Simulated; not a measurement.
In$_{8}$P$_{7}$C: several calculations on one system

## 1. Relaxation

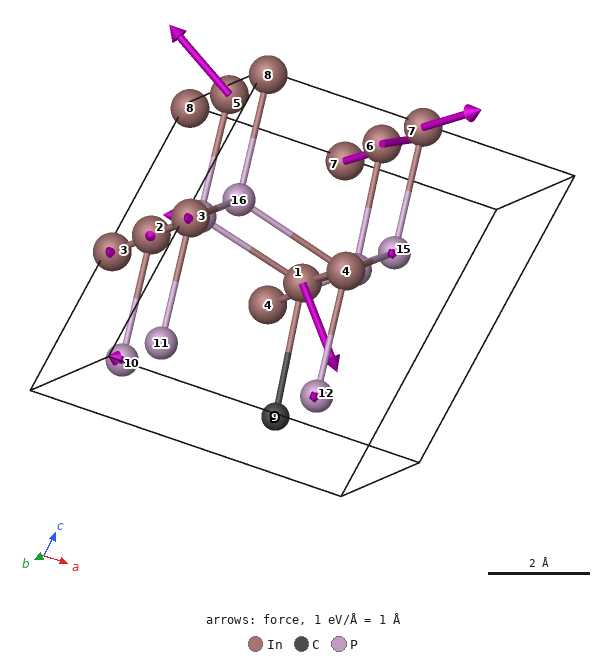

Starting geometry of a defect cell of composition In8P7C with the computed forces as purple arrows. A ball-and-stick model of the cell of the calculation, reduced to other axes (origin shifted), seen from a free direction. Lengths and directions refer to the drawn axes.

Case: C on a P site (c), charge +0, atoms relaxed at the host's cell.

The calculation used an electronic-structure code, DFT PBE, scalar-relativistic, plane waves, PAW.

Input
```yaml
crystal:
  lattice:
    - [0.0, 5.9597881066, -5.9597881066]
    - [5.9597881066, 5.9597881066, 0.0]
    - [5.9597881066, 0.0, -5.9597881066]
  atoms:
    - { symbol: In, position: [0.0046768077, 0.0025242434, 0.5108814665], spin: 0.2 }
    - { symbol: In, position: [0.0, 0.5, 0.5] }
    - { symbol: In, position: [0.5, 0.0, 0.5] }
    - { symbol: In, position: [0.5, 0.5, 0.5] }
    - { symbol: In, position: [-0.0029971417, 0.0073566207, 0.9908855966], spin: 0.2 }
    - { symbol: In, position: [0.006794564, 0.4994607186, 1.0004548773], spin: 0.2 }
    - { symbol: In, position: [0.4991882875, 0.0019045218, 1.0007685087], spin: 0.2 }
    - { symbol: In, position: [0.5, 0.5, 1.0] }
    - { symbol: C, position: [0.1338830824, 0.1264690382, 0.1138151902], spin: 0.2 }
    - { symbol: P, position: [0.125, 0.625, 0.125] }
    - { symbol: P, position: [0.625, 0.125, 0.125] }
    - { symbol: P, position: [0.625, 0.625, 0.125] }
    - { symbol: P, position: [0.125, 0.125, 0.625] }
    - { symbol: P, position: [0.125, 0.625, 0.625] }
    - { symbol: P, position: [0.625, 0.125, 0.625] }
    - { symbol: P, position: [0.625, 0.625, 0.625] }
  host:
    lattice:
      - [0.0, 2.9798940533, 2.9798940533]
      - [2.9798940533, 0.0, 2.9798940533]
      - [2.9798940533, 2.9798940533, 0.0]
    atoms:
      - { symbol: In, position: [0.0, 0.0, 0.0] }
      - { symbol: P, position: [0.75, 0.75, 0.75] }
basis:
  ecutwfc: 420
  xc_grid: 2
kpoints:
  mp_grid: { grid: [3, 3, 3], shift: [0.0, 0.0, 0.0] }
hamiltonian:
  xc: pbe
scf:
  occupations: { method: gaussian, width: 0.02 }
output:
  forces: true
  stress: false
  eigenvalues: true
  populations: true
  charged_corrections:
    defect_position: [0.125, 0.125, 0.125]
    epsilon: [[15.0788, 0.0, 0.0], [0.0, 15.0788, 0.0], [0.0, 0.0, 15.0788]]
magnetization:
  spin_polarized: true
relax:
  adjacent_minimum: "off"
  f_tol: 0.025
  max_steps: 45
```

Command:
```bash
dft run input.yaml --threads 4 --pin off --max-ram 8192MiB --backend cpu --events-out ev --progress --plain --runs-dir out
```

Q: Is this structure relaxed? If not, where do the atoms go?

A: It isn't relaxed: the largest force vector, on In1, is 1.91 eV/Å. The atoms end up moving mostly along the starting forces (cosine between the two patterns 0.91). The largest move is that of In1, 0.37 Å roughly along [2 0 −3]. Largest moves by element: In 0.37 Å, C 0.08 Å, P 0.05 Å. The cell stays as it was. Among the contacts that change: In1–C9 2.734 → 2.305 Å, In5–C9 2.609 → 2.302 Å, In6–C9 2.568 → 2.304 Å, In1–P13 2.456 → 2.669 Å. Bond angles that change, for instance: In1–P13–In5 108.4° → 121.9°, In5–P10–In6 108.8° → 122.0°, P13–In1–P14 112.8° → 102.5°. After 3 accepted moves (4 points after the start) the energy has fallen by 1.247 eV per cell of the calculation. The largest force component goes from 1.5 to 0.02 eV/Å. 1 step only repeated the SCF at the same geometry.

Limits of the set-up: the periodic images lie only 8.4 Å apart, so the values are limited by the cell's size.

## 2. Relaxation

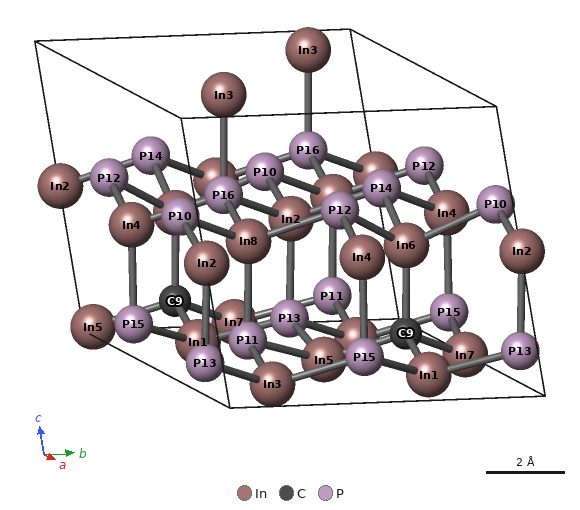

Starting structure of a defect cell of composition In8P7C (cell charge −1). Style: ball-and-stick. Shown: the conventional cell (2 times the calculation's cell), slightly off an axis. Lengths and directions refer to the drawn axes.

Case: C on a P site (c), charge -1, atoms relaxed at the host's cell.

These are results of DFT PBE, scalar-relativistic, plane waves, PAW, not measurements.

Input file:
```yaml
crystal:
  lattice:
    - [0.0, 5.9597881066, -5.9597881066]
    - [5.9597881066, 5.9597881066, 0.0]
    - [5.9597881066, 0.0, -5.9597881066]
  atoms:
    - { symbol: In, position: [0.0155119862, 0.0149599988, 0.4626836823] }
    - { symbol: In, position: [0.0058753465, 0.4991610303, 0.4981145601] }
    - { symbol: In, position: [0.4993780857, 0.0056449633, 0.4979610746] }
    - { symbol: In, position: [0.4994432508, 0.4992778841, 0.4978450455] }
    - { symbol: In, position: [0.0135805422, 0.0160040027, 1.0105204502] }
    - { symbol: In, position: [0.0166029446, 0.4603261249, 1.0132461481] }
    - { symbol: In, position: [0.4604191969, 0.0149427112, 1.0130114901] }
    - { symbol: In, position: [0.4995613703, 0.4991743536, 1.0045262133] }
    - { symbol: C, position: [0.1285926764, 0.1261304662, 0.1210690826] }
    - { symbol: P, position: [0.1232759259, 0.6286078081, 0.1213609511] }
    - { symbol: P, position: [0.6289309257, 0.1229017983, 0.1212166811] }
    - { symbol: P, position: [0.6293105037, 0.6290307748, 0.121098555] }
    - { symbol: P, position: [0.1230145958, 0.1228028501, 0.6274403489] }
    - { symbol: P, position: [0.1231250106, 0.6287523162, 0.6275747054] }
    - { symbol: P, position: [0.6288195215, 0.1230190475, 0.6273961672] }
    - { symbol: P, position: [0.6260673972, 0.6257935554, 0.6242821753] }
  host:
    lattice:
      - [0.0, 2.9798940533, 2.9798940533]
      - [2.9798940533, 0.0, 2.9798940533]
      - [2.9798940533, 2.9798940533, 0.0]
    atoms:
      - { symbol: In, position: [0.0, 0.0, 0.0] }
      - { symbol: P, position: [0.75, 0.75, 0.75] }
total_charge: -1
basis:
  ecutwfc: 420
  xc_grid: 2
kpoints:
  mp_grid: { grid: [3, 3, 3], shift: [0.0, 0.0, 0.0] }
hamiltonian:
  xc: pbe
scf:
  occupations: { method: gaussian, width: 0.02 }
output:
  forces: true
  stress: false
  eigenvalues: true
  charged_corrections:
    defect_position: [0.125, 0.125, 0.125]
    epsilon: [[15.0788, 0.0, 0.0], [0.0, 15.0788, 0.0], [0.0, 0.0, 15.0788]]
  write_density: true
  write_potential: true
  elf: true
  volumetric_format: npy
relax:
  adjacent_minimum: "off"
  f_tol: 0.025
  max_steps: 45
```

Command:
```bash
dft run input.yaml --threads 4 --pin off --max-ram 8192MiB --backend cpu --events-out ev --progress --plain --runs-dir out
```

Q: What does the optimiser find from here?

A: In1 moves most: 0.038 Å along [−2 −3 0]. By element the largest moves are In 0.038 Å, C 0.025 Å, P 0.005 Å. The lattice vectors keep their values. Near-neighbour distances that change, for instance: In1–C9 2.351 → 2.301 Å, In1–P13 2.630 → 2.670 Å, In5–P13 2.652 → 2.670 Å, In7–C9 2.284 → 2.301 Å. The energy falls by 13.7 meV per cell of the calculation in 2 accepted moves (3 points after the start). Largest force component: 0.26 eV/Å at the start, 0.0022 eV/Å at the end. 1 step only repeated the SCF at the same geometry.

Limits of the set-up: the periodic images lie only 8.4 Å apart, so the values are limited by the cell's size; the cell is charged, on a uniform background, and energies carry no finite-size correction.

## 3. Defect

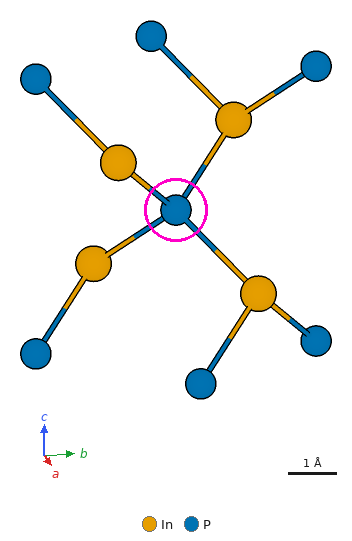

Perfect InP. The picture is a ball-and-stick view of the atoms within 4.6 Å of one point, in a slice 4.2 Å thick across the line of sight, seen slightly off an axis.

All numbers below come from an electronic-structure code, DFT PBE, scalar-relativistic, plane waves, PAW. Set-up: plane-wave cutoff 420 eV; k-point mesh 3 × 3 × 3; occupations gaussian; smearing width 0.02 eV; no spin polarisation. The cell is small and the k-mesh coarse, so the numbers are rough. A uniform background neutralises the charged cell. The axes drawn are those of the host's conventional cell.

A phosphorus atom is replaced by carbon at the ringed place, in charge state −1. The supercell has 16 sites, and the atoms are relaxed at the host's cell.

Q: How do the neighbours respond?

A: In the host the P atom has 4 In at 2.58 Å; the C atom ends with 4 In at 2.30 Å. Of the host's atoms, an indium atom moves furthest from its site, by 0.28 Å.

The relaxed defect, seen from the same direction:

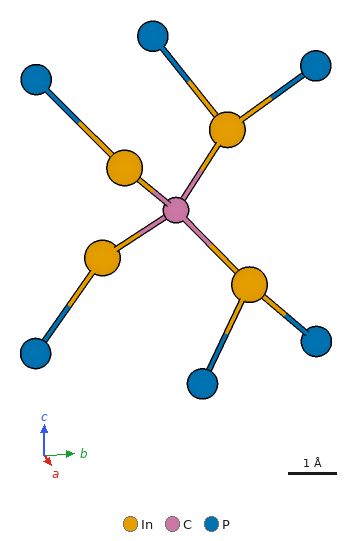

Wall times with 16 atoms in the input, where recorded: PBE single point, 21 s; PBE relaxation (2 runs), 2.2 to 7.9 min each. They ran on 4 threads of Intel Xeon at 2.1 GHz (Emerald Rapids). Each time covers all that its run computed. The machines were shared, and the program was a development build.
